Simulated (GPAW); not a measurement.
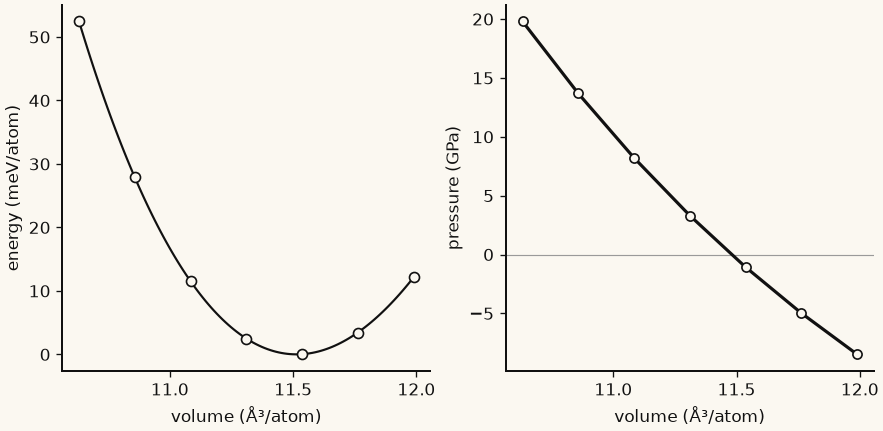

Energy and pressure against volume for GaN, space group P6_3mc (No. 186).

A third-order Birch–Murnaghan fit gives V0 = 11.51 Å³/atom, B0 = 214 GPa and B′ = 4.6. The energy is 52.45 meV/atom at volume 10.63 Å³/atom and 12.15 meV/atom at 11.99 Å³/atom; the lowest computed point is at volume 11.54 Å³/atom (0.05 meV/atom), in a single well. The pressure falls from 19.80 GPa at volume 10.63 Å³/atom to −8.48 GPa at 11.99 Å³/atom, and changes sign near 11.48 Å³/atom.

Method: PAW DFT in plane waves, on a grid or in atomic orbitals, no spin polarisation; energies at scaled volumes of the given cell, shape and fractions fixed, counted from the fit's minimum, third-order Birch-Murnaghan fit (GPAW 26.7.0). Level: LDA.

k mesh 8×8×4; occupations Fermi–Dirac; smearing width 0.05 eV; potentials GPAW PAW data sets (gpaw data 1.2.1); wave cutoff 800 eV; program settings basis pw.

Cell as given: a = 3.180 Å, b = 3.180 Å, c = 5.166 Å, α = 90.00°, β = 90.00°, γ = 120.00°; 4 atoms.

Limits of the calculation: the atomic fractions, and in a volume scan the shape, are frozen while scaling, which makes layered, chain and framework solids too stiff.

Time and hardware: the LDA equation of state behind this (4 atoms in its input) took 3.6 min on one thread of Intel Xeon Platinum 8259CL (Skylake/Cascade Lake). The host was shared with other jobs, which can slow a run.
